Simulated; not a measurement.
## Phonon calculation, with input and output: AlCu3

AlCu3 (Fm-3m, 4 atoms in the cell), computed with DFT LDA, scalar-relativistic, plane waves, PAW, no spin polarisation.

The structure derives from a Materials Project entry. It belongs to a series of runs on one base structure; here: phonon dispersion, density of states and thermodynamics. Figures and captions count atoms from 1; the log counts them from 0 in places.

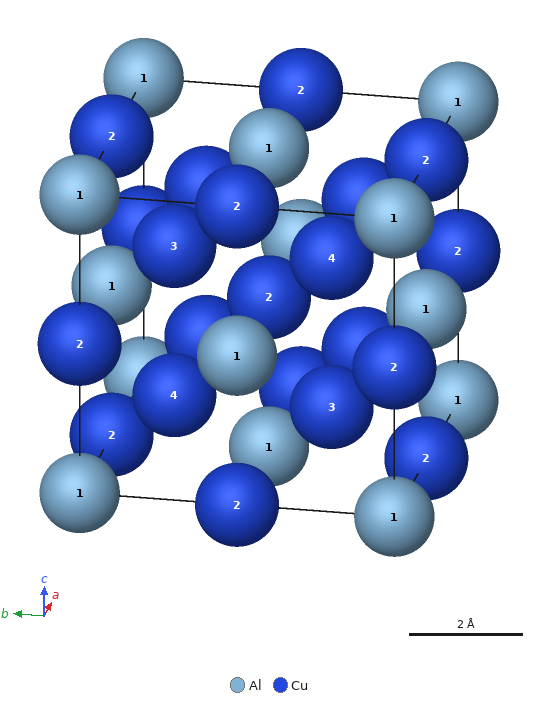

The input geometry (spheres-only view of the cell 4 times as large as that of the calculation, set on its symmetry axes, seen at an oblique angle; atoms are numbered from 1 in the order of the input).

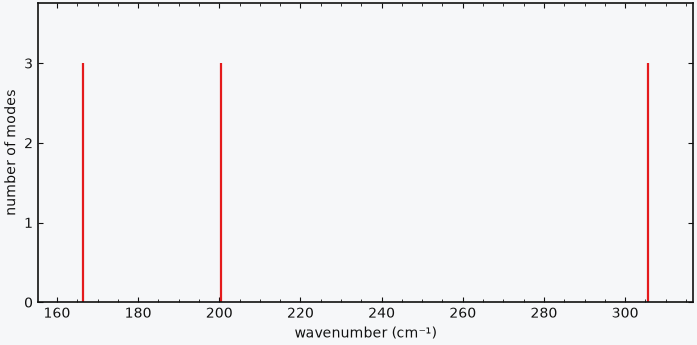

Optical phonons at the zone centre (no LO–TO term); neighbouring modes closer than 3 cm⁻¹ are counted in one stick. 9 modes from 166 to 306 cm⁻¹, none imaginary.

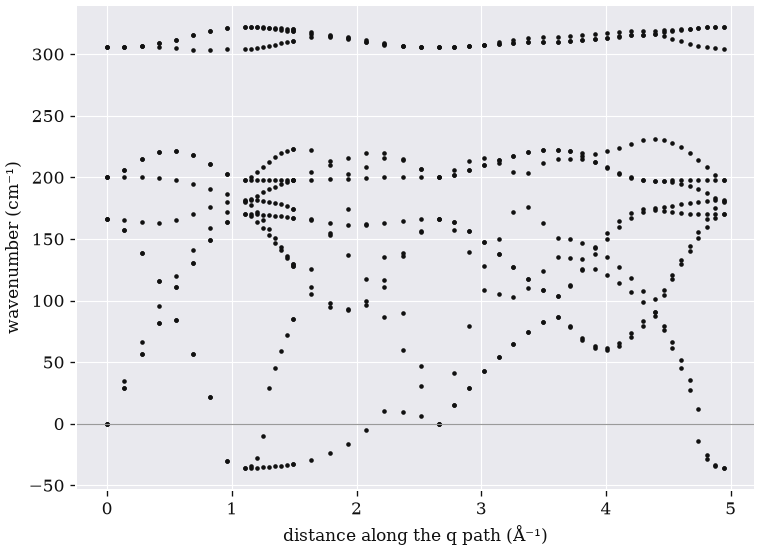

Phonon frequencies along the path of the input (imaginary ones negative). The highest is 322 cm⁻¹; the lowest is 36i cm⁻¹, so the structure is dynamically unstable.

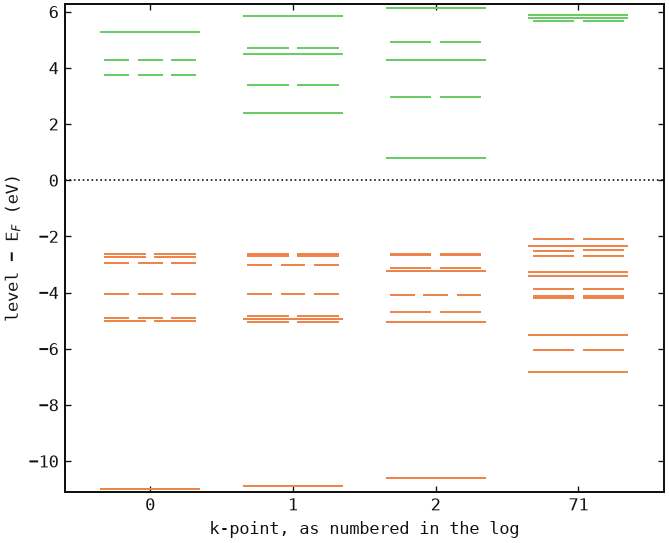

Kohn–Sham levels near the Fermi level (dotted) at the few k-points that the log prints; levels within 0.02 eV of each other stand side by side. The system is metallic on the full mesh.

The input that produced these results follows, with the program's output.

The input:
```yaml
crystal:
  lattice:
    - [0.0, 2.8500014746, 2.8500014746]
    - [2.8500014746, 0.0, 2.8500014746]
    - [2.8500014746, 2.8500014746, 0.0]
  atoms:
    - { symbol: Al, position: [0.0, 0.0, 0.0] }
    - { symbol: Cu, position: [0.5, 0.5, 0.5] }
    - { symbol: Cu, position: [0.25, 0.25, 0.25] }
    - { symbol: Cu, position: [0.75, 0.75, 0.75] }
basis:
  ecutwfc: 420
kpoints:
  mp_grid: { grid: [12, 12, 12] }
hamiltonian:
  xc: lda
scf:
  occupations: { method: fermi_dirac, width: 0.15 }
output:
  eigenvalues: true
phonons:
  method: dfpt
  eigenvectors: true
  qmesh: [4, 4, 4]
  temperatures: { t_max: 1000, t_step: 100 }
  qpath:
    path:
      - [[0.0, 0.0, 0.0], [0.5, 0.0, 0.5], [0.625, 0.25, 0.625]]
      - [[0.375, 0.375, 0.75], [0.0, 0.0, 0.0], [0.5, 0.5, 0.5], [0.5, 0.25, 0.75], [0.5, 0.0, 0.5]]
    npoints: 8
```

Launched with:
```bash
dft run input.yaml --threads 2 --pin off --max-ram 6144MiB --backend cpu --events-out ev --progress --plain --runs-dir out
```

Log:
```
Warning: phonons: the dynamical matrix that this run interpolates holds no multipole term above the dipole-dipole one, and a site of this crystal is no centre of inversion, so its interpolated transverse optical and acoustic branches and sound speeds can stay off near Gamma, and the density of states and the thermodynamics with them. What a run solves at a wave vector of phonons.qpoints, Gamma apart, where the deck admits one, is free of this, and under fd what a larger phonons.supercell samples
Engine: dft, x86_64-unknown-linux-gnu
Pseudopotentials: kind: paw
Pseudopotential: Al, paw, valence charge 3, recommended cutoff 420 eV (normal), Al.paw
Pseudopotential: Cu, paw, valence charge 19, recommended cutoff 420 eV (normal), Cu.paw
Functional definition: SPW92
  exchange = slater_x
  correlation = pw_c
Crystal: 4 atoms, lattice volume = 46.298 Å³
Basis set: ecut = 420 eV, 893 PW (Γ), exchange–correlation on 54×54×54 points (8 copies of the dense FFT grid, shifted against one another)
Bands: 36, of which v1, the nominal top of the filled ones, is band 30 counted from 1 (29 counted from 0)
Symmetry: 48 space group operations
k-points: 72 of 1728
Non-local potential: Al, projectors of the file, l = 0: 2, l = 1: 2, l = 2: 1
Non-local potential: Cu, projectors of the file, l = 0: 3, l = 1: 2, l = 2: 3, l = 3: 1
PAW form: soft (Blöchl's): semilocal exchange-correlation on the pseudo side does not see the compensation charge
PAW frozen core: Al, regenerated for the run's functional, and the local potential with it (the file was generated under x = pbe(κ = 0.804, μ = 0.2195149727645171), c = pbe(β = 0.06672455060314922))
PAW frozen core: Cu, regenerated for the run's functional, and the local potential with it (the file was generated under x = pbe(κ = 0.804, μ = 0.2195149727645171), c = pbe(β = 0.06672455060314922))
PAW one-centre angular grid: Al, 110 points (default); XC on 64 Gauss nodes
PAW one-centre angular grid: Cu, 590 points (default); XC on 64 Gauss nodes
Initial density: superposition of atomic densities (neutral atoms: chi_scale 0, normalization atom), corrected by the library's trained network
Initial wavefunctions: pseudopotential atomic-orbital guess
Functional: x = slater, c = lda
SCF iter   1: F=—  HF=-20180.829663 eV  |F-HF|=—  |Δ(HF+E_count)|=         —  Δρ=1.49e-2  dr2=4.05e-2  ethr=1.77e-3  ⟨swp⟩=5.2  Hψ=8905  notcnv=0
preconditioner: auto → Kerker (q_TF=auto, 2.849 Å⁻¹)  [metal: Δε(μ)=0.063 eV  Ē_g=9.184 eV  σ=0.150 eV  W_gap=0.10  n_scr=14 (ndim 8)  ℏωp=32.7 eV  f_vac=0.001  D(μ)=1.00/eV (n_scr^D=8)]
SCF iter   2: F=—  HF=-20180.817814 eV  |F-HF|=—  |Δ(HF+E_count)|=   1.18e-2  Δρ=2.46e-3  dr2=2.77e-3  ethr=6.75e-5  ⟨swp⟩=2.0  Hψ=4655  notcnv=0  defer=2
SCF iter   3: F=—  HF=-20180.817111 eV  |F-HF|=—  |Δ(HF+E_count)|=   7.03e-4  Δρ=2.10e-3  dr2=1.18e-3  ethr=4.62e-6  ⟨swp⟩=2.5  Hψ=3897  notcnv=0  defer=2
SCF iter   4: F=—  HF=-20180.816819 eV  |F-HF|=—  |Δ(HF+E_count)|=   2.92e-4  Δρ=3.49e-4  dr2=6.13e-5  ethr=1.97e-6  ⟨swp⟩=1.3  Hψ=2688  notcnv=0  defer=2
SCF iter   5: F=—  HF=-20180.816811 eV  |F-HF|=—  |Δ(HF+E_count)|=   7.73e-6  Δρ=3.14e-4  dr2=3.34e-5  ethr=1.02e-7  ⟨swp⟩=2.0  Hψ=4128  notcnv=0  defer=2
SCF iter   6: F=—  HF=-20180.816800 eV  |F-HF|=—  |Δ(HF+E_count)|=   1.12e-5  Δρ=3.81e-5  dr2=6.15e-7  ethr=5.57e-8  ⟨swp⟩=2.0  Hψ=3576  notcnv=0  defer=2
SCF iter   7: F=—  HF=-20180.816802 eV  |F-HF|=—  |Δ(HF+E_count)|=   2.28e-6  Δρ=1.87e-5  dr2=1.82e-7  ethr=1.02e-9  ⟨swp⟩=2.0  Hψ=3884  notcnv=0  defer=2
SCF iter   8: F=—  HF=-20180.816802 eV  |F-HF|=—  |Δ(HF+E_count)|=   3.80e-8  Δρ=7.03e-6  dr2=3.15e-8  ethr=3.03e-10  ⟨swp⟩=2.8  Hψ=4740  notcnv=0  defer=2
SCF iter   9: F=—  HF=-20180.816802 eV  |F-HF|=—  |Δ(HF+E_count)|=   4.93e-9  Δρ=1.76e-6  dr2=1.74e-9  ethr=5.25e-11  ⟨swp⟩=2.1  Hψ=3811  notcnv=0  defer=2
SCF iter  10: F=—  HF=-20180.816802 eV  |F-HF|=—  |Δ(HF+E_count)|=  7.49e-10  Δρ=4.01e-7  dr2=6.83e-11  ethr=2.89e-12  ⟨swp⟩=2.0  Hψ=3868  notcnv=0  defer=2
SCF iter  11: F=-20180.816802 eV  HF=-20180.816802 eV  |F-HF|=3.64e-12  |Δ(HF+E_count)|=  1.82e-11  Δρ=4.75e-8  dr2=5.69e-13  ethr=1.00e-12  ⟨swp⟩=5.4  Hψ=10819  notcnv=0
SCF 1 converged in 11 iterations: F = -20180.816802 eV  dr2 = 5.69e-13
  greatest PAW one-centre occupation: 1.000 electrons in one spin orbital (limit 2), on the Cu atom at site 1 (counted from 0), in its partial waves of l = 0
Initial density: read from a saved state, or passed on in memory by an earlier SCF of this step, an earlier step, the calling program or the single point that the run made first
iter 1 solved again at ethr=4.37e-9 eV; its pass at ethr=3.10e-3 eV (dr2=2.62e-6 eV) is discarded
SCF iter   1: F=—  HF=-20180.816802 eV  |F-HF|=—  |Δ(HF+E_count)|=         —  Δρ=3.06e-7  dr2=2.36e-11  ethr=4.37e-9  ⟨swp⟩=3.7  Hψ=16457  notcnv=0
eigensolver tolerance schedule: the retry pair's looser diagonalisation over-reported the residual by 111293.53 of it (diagonalisation noise at 0.19 of the residual, at the tolerance the schedule requests for it); recorded, not acted on — ethr = c·dr2/N_el stays at c = 1.0e-1
preconditioner: auto → Kerker (q_TF=auto, 2.849 Å⁻¹)  [metal: Δε(μ)=0.072 eV  Ē_g=9.227 eV  σ=0.150 eV  W_gap=0.12  n_scr=14 (ndim 8)  ℏωp=32.7 eV  f_vac=0.001  D(μ)=0.99/eV (n_scr^D=8)]
SCF iter   2: F=—  HF=-20180.816802 eV  |F-HF|=—  |Δ(HF+E_count)|=   1.14e-9  Δρ=3.02e-7  dr2=2.05e-11  ethr=1.00e-12  ⟨swp⟩=2.3  Hψ=4845  notcnv=0
iter 3 did not close the SCF: its close was put off for the readings that it lacked (scf_convergence_deferred on its scf_iter line)
SCF iter   3: F=-20180.816802 eV  HF=-20180.816802 eV  |F-HF|=1.46e-11  |Δ(HF+E_count)|=  3.64e-12  Δρ=1.30e-7  dr2=3.54e-12  ethr=1.00e-12  ⟨swp⟩=1.0  Hψ=2592  notcnv=0
iter 4 did not close the SCF: its close was put off for the readings that it lacked (scf_convergence_deferred on its scf_iter line)
SCF iter   4: F=-20180.816802 eV  HF=-20180.816802 eV  |F-HF|=3.64e-12  |Δ(HF+E_count)|=  3.64e-12  Δρ=5.90e-8  dr2=9.52e-13  ethr=1.00e-12  ⟨swp⟩=1.0  Hψ=2592  notcnv=0
iter 5 did not close the SCF: its close was put off for the readings that it lacked (scf_convergence_deferred on its scf_iter line)
SCF iter   5: F=-20180.816802 eV  HF=-20180.816802 eV  |F-HF|=3.64e-12  |Δ(HF+E_count)|=  3.64e-12  Δρ=2.19e-8  dr2=1.29e-13  ethr=1.00e-12  ⟨swp⟩=1.0  Hψ=2592  notcnv=0
iter 6 did not close the SCF: its close was put off for the readings that it lacked (scf_convergence_deferred on its scf_iter line)
SCF iter   6: F=-20180.816802 eV  HF=-20180.816802 eV  |F-HF|=0.00e0  |Δ(HF+E_count)|=  7.28e-12  Δρ=7.23e-9  dr2=1.46e-14  ethr=1.00e-12  ⟨swp⟩=1.0  Hψ=2592  notcnv=0
SCF iter   7: F=-20180.816802 eV  HF=-20180.816802 eV  |F-HF|=0.00e0  |Δ(HF+E_count)|=  3.64e-12  Δρ=3.18e-9  dr2=2.82e-15  ethr=1.00e-12  ⟨swp⟩=1.0  Hψ=5472  notcnv=0
SCF 2 converged in 7 iterations: F = -20180.816802 eV  dr2 = 2.82e-15
phonons: the bands overlap, so this run is a metal and interpolates without the dipole-dipole term. If the crystal is really an insulator or semiconductor, its LO-TO splitting is missing
NSCF: frozen V_eff on 72 k-points
NSCF: frozen V_eff on 163 k-points
DFPT response loops at q = (0, 0, 0) (fractional): preconditioner auto → Kerker (q_TF=auto, 2.849 Å⁻¹) (partly filled bands, converged f_vac=0.001); β = 1.00, the filter's whole step (`scf.mixing.beta` (0.50) is not read by the response loops under this deck's `scf.mixing.preconditioner`; to damp them name `kerker` or `kerker_dos`, under which they read `scf.mixing.beta`, and type it under 1.00, their step now; both keys bind the ground state too); Broyden in place of MSR1
NSCF: frozen V_eff on 1872 k-points
DFPT response loops at q = (0, 0, 0.25) (fractional): mixed as the last ones told, above
NSCF: frozen V_eff on 952 k-points
DFPT response loops at q = (0, 0, -0.5) (fractional): mixed as the last ones told, above
NSCF: frozen V_eff on 1020 k-points
DFPT response loops at q = (0, 0.25, 0.25) (fractional): mixed as the last ones told, above
NSCF: frozen V_eff on 3456 k-points
DFPT response loops at q = (0, 0.25, -0.5) (fractional): mixed as the last ones told, above
phonons.qmesh, q = [0.0000, 0.2500, -0.5000]: its response loops start from zero, take more passes and end by a threshold: the memory limit or budget leaves too little room for the subspace of the ground state's own states beside the solves, or none could be made (phonons.method)
NSCF: frozen V_eff on 1872 k-points
DFPT response loops at q = (0, 0.25, -0.25) (fractional): mixed as the last ones told, above
NSCF: frozen V_eff on 560 k-points
DFPT response loops at q = (0, -0.5, -0.5) (fractional): mixed as the last ones told, above
NSCF: frozen V_eff on 1020 k-points
DFPT response loops at q = (0.25, -0.5, -0.25) (fractional): mixed as the last ones told, above
SCF converged after 11 iterations
Free energy (F): -20180.816802 eV
Harris-Foulkes:  -20180.816802 eV  (|F-HF|=3.64e-12)
Internal energy: -20180.742133 eV  (E = F + TS)
E sigma→0 (E₀):  -20180.779468 eV
Entropy (-TS):   -0.074669 eV (-18.667 meV/atom)
Fermi energy:    15.882991 eV
--- Per-component energies (eV) ---
  E_band       = -1125.851280
  E_kinetic    = 929.802301
  E_local      = -13695.139860  (includes V_loc(G=0)·N_el)
  E_nonlocal   = 1189.224334
  E_hartree    = 6092.352051
  E_xc         = -310.625531
  E_vxc        = -381.187408  (∫ρ·V_xc dr)
  E_paw        = -5219.330473  (= ΣΔE_a)
  E_vpaw       = -1353.255277  (= ΣTr[D̂ρ^β])
  E_aug_tail   = 0.000532  (compensation charges beyond the density's cutoff)
  E_ewald      = -9168.430183
  E_core_change = 1.404697  (= ΣΔE_core)
  E_smearing   = -0.074669  (= −TS)
  E_closure    = 0.000000  (closes the sum)
  Σ components = -20180.816802   (vs F -20180.816802, Δ=0.00e0)
--- Band table (eV; the first three rows and the last of 72) ---
  k-point 0: bands = ["-96.6693", "-96.6661", "-96.3441", "-54.4877", "-54.4877", "-54.4877", "-54.4781", "-54.4781", "-54.4781", "-54.1561", "-54.1561", "-54.1561", "4.8857", "10.8701", "10.8701", "10.9769", "10.9769", "10.9769", "11.8349", "11.8349", "11.8349", "12.9375", "12.9375", "12.9375", "13.1405", "13.1405", "13.2576", "13.2576", "19.6448", "19.6448", "19.6448", "20.1567", "20.1567", "20.1567", "21.1532", "22.5155"]
  k-point 1: bands = ["-96.6692", "-96.6662", "-96.3441", "-54.4880", "-54.4877", "-54.4877", "-54.4782", "-54.4782", "-54.4777", "-54.1562", "-54.1560", "-54.1560", "4.9851", "10.8454", "10.8454", "10.9362", "11.0463", "11.0463", "11.8266", "11.8266", "11.8401", "12.8584", "12.8775", "12.8775", "13.1739", "13.1739", "13.2498", "13.2498", "18.2788", "19.2669", "19.2669", "20.3753", "20.5850", "20.5850", "21.7327", "22.4700"]
  k-point 2: bands = ["-96.6690", "-96.6663", "-96.3442", "-54.4884", "-54.4874", "-54.4874", "-54.4787", "-54.4787", "-54.4772", "-54.1565", "-54.1558", "-54.1558", "5.2811", "10.8182", "10.8389", "10.8389", "11.1787", "11.1787", "11.8055", "11.8055", "11.8079", "12.6634", "12.7491", "12.7491", "13.2053", "13.2053", "13.2480", "13.2480", "16.6719", "18.8417", "18.8417", "20.1580", "20.7927", "20.7927", "22.0007", "22.3867"]
  k-point 71: bands = ["-96.6675", "-96.6675", "-96.3444", "-54.4955", "-54.4897", "-54.4842", "-54.4842", "-54.4729", "-54.4729", "-54.1567", "-54.1567", "-54.1538", "9.0415", "9.8504", "9.8504", "10.3661", "11.6948", "11.7014", "11.7557", "11.7557", "12.0228", "12.0228", "12.4694", "12.6304", "13.1820", "13.1820", "13.3728", "13.3810", "13.5508", "13.7881", "13.7881", "21.5463", "21.5463", "21.6622", "21.7660", "27.1744"]
--- Phonons (Γ-DFPT): 3 representative perturbations + reference (Σ response iterations 11) ---
  ASR residual: 2.158e-4 → 0.000e0 eV/Å²; symmetrization residual: 3.409e-6 eV/Å²
  ASR residual per site (eV/Å²): 1.42e-5 2.03e-4 2.16e-4 2.16e-4
  Γ frequencies (cm⁻¹): 0.00 0.00 0.00 166.45 166.45 166.45 200.36 200.36 200.36 305.65 305.65 305.65
--- Phonons (arbitrary-q DFPT): 8 irreducible q on the 4×4×4 mesh ---
  q = [0.0000, 0.0000, 0.0000] (star 1, of the zone-centre solve; hermiticity 8.94e-7, symmetrization 6.63e-12): 0.00 0.00 0.00 166.45 166.45 166.45 200.36 200.36 200.36 305.65 305.65 305.65
  q = [0.0000, 0.0000, 0.2500] (star 8, 3 solved perturbations on 936 of 1728 k-point pairs; hermiticity 4.39e-7, symmetrization 1.70e-12): 54.40 54.40 104.93 137.77 137.77 149.87 211.95 214.26 214.26 307.91 307.91 309.45
  q = [0.0000, 0.0000, -0.5000] (star 4, 3 solved perturbations on 476 of 1728 k-point pairs; hermiticity 2.31e-7, symmetrization 9.89e-13): 87.04 87.04 103.42 103.42 135.33 150.88 215.09 222.55 222.55 310.18 310.18 314.29
  q = [0.0000, 0.2500, 0.2500] (star 6, 6 solved perturbations in 2412 linear systems a pass and spin channel, the states on 510 of 1728 k-point pairs; hermiticity 4.06e-7, symmetrization 6.85e-13): 84.50 84.50 110.68 110.68 120.08 165.37 197.62 221.41 221.41 304.77 311.81 311.81
  q = [0.0000, 0.2500, -0.5000] (star 24, 6 solved perturbations in 7992 linear systems a pass and spin channel, the states on 1728 of 1728 k-point pairs; hermiticity 6.70e-7, symmetrization 1.34e-12): 30.45 87.08 97.84 144.51 157.55 166.85 197.01 211.79 217.99 309.48 315.66 318.13
  q = [0.0000, 0.2500, -0.2500] (star 12, 6 solved perturbations in 4338 linear systems a pass and spin channel, the states on 936 of 1728 k-point pairs; hermiticity 3.77e-7, symmetrization 1.85e-12): -19.14 92.16 93.76 142.83 161.88 170.04 198.77 205.58 214.28 312.57 314.04 314.10
  q = [0.0000, -0.5000, -0.5000] (star 3, 6 solved perturbations in 1329 linear systems a pass and spin channel, the states on 280 of 1728 k-point pairs; hermiticity 3.54e-7, symmetrization 1.04e-12): -35.93 -35.93 170.15 170.15 179.65 180.94 181.79 198.17 198.17 304.31 322.20 322.20
  q = [0.2500, -0.5000, -0.2500] (star 6, 6 solved perturbations in 2316 linear systems a pass and spin channel, the states on 510 of 1728 k-point pairs; hermiticity 4.14e-7, symmetrization 1.91e-12): 87.84 90.75 90.75 100.98 173.19 175.44 197.22 197.22 230.88 316.13 316.13 319.08
  sum rule: each row above includes the acoustic sum rule's correction from the zone centre's row sums; it moved no ω² by more than (0.96 cm⁻¹)²
  mesh force constants: q→R imaginary residual 4.31e-18; ASR residual 2.158e-4 → 0.000e0 eV/Å²; symmetrization residual 1.066e-14 eV/Å²
  interpolated dispersion: 50 rows × 12 modes
  density of states and harmonic sums: on the 20×20×20 q-mesh, interpolated from the force constants of a 4×4×4 supercell (no non-analytic term)
  largest difference from the sums on the solved wave vectors: F 5.54e-2 eV, S 7.16e-5 and C_V 1.63e-5 eV/K
  zero-point energy: 0.139082 eV/cell   skipped modes (ω ≤ 0): 50, of them read as no rigid motion or as one in doubt: 47 (1.403e-1 modes/cell left out, lowest -35.93 cm⁻¹)   left out of the sums: 1.17e-2 of the cell's modes: C_V's classical limit lies that fraction below 3 k_B per atom; for a crystal, a wire or a layer, F and S can be off by more, and a phonons.interpolated_qmesh denser along its periods is the remedy for the sampling
```

File phthermo.tsv:
```
# format = dft-phthermo/1
# interpolated_qmesh = 20 20 20
# force_constants_supercell = 4 4 4
# non_analytic_term = not included (the non-analytic LO-TO correction is not applied to the interpolated dynamical matrix; polar crystals: no LO-TO splitting at GAMMA, and LO and other optical branches, acoustic branches and sound speeds, and with them the density of states and the thermodynamics, can be off between the wave vectors that the force constants were sampled on, most near GAMMA; a larger extent of the force constants narrows that region and is not shown to mend the acoustic slopes)
# zero_point_energy_ev = 1.3908208111e-1
# n_skipped_modes = 50
# share_of_modes_left_out = 1.1718750000e-2
# vibrations_at_or_below_zero_n_entries = 47
# vibrations_at_or_below_zero_modes_per_cell = 1.4025000000e-1
# vibrations_at_or_below_zero_lowest_omega_inv_cm = -35.933
# rigid_motions_known_by = geometry
# t_k	f_vib_ev	s_ev_per_k	c_v_ev_per_k
0.0000	1.3908208111e-1	0.0000000000e0	0.0000000000e0
100.0000	1.2217712684e-1	4.3252790352e-4	5.8337419764e-4
200.0000	5.2096528517e-2	9.4238201437e-4	8.6032408480e-4
300.0000	-6.1472318621e-2	1.3097782416e-3	9.4328435752e-4
400.0000	-2.0685866349e-1	1.5862755270e-3	9.7618698214e-4
500.0000	-3.7685180526e-1	1.8060142164e-3	9.9219396347e-4
600.0000	-5.6680362212e-1	1.9877720206e-3	1.0011073782e-3
700.0000	-7.7351068358e-1	2.1425343464e-3	1.0065583261e-3
800.0000	-9.9464273726e-1	2.2771900986e-3	1.0101275000e-3
900.0000	-1.2284325540e0	2.3963165084e-3	1.0125889038e-3
1000.0000	-1.4734955552e0	2.5030997442e-3	1.0143567652e-3
```

Summary:

| quantity | value |
| --- | --- |
| outcome | converged |
| space group (tolerance 0.01 Å) | Fm-3m (225) |
| electrons treated | 60 |
| free energy | −20180.8168 eV |
| Fermi energy | 15.883 eV |
| gap on the k-point mesh | none (metallic) |
| hardware | 2 threads of Intel Xeon (Granite Rapids), 32 GiB of memory available, shared host |
| wall time | 34 min (CPU time 67 min) |
| peak memory | 4.6 GiB |

Notes:

Results are sensitive to the k-point mesh.
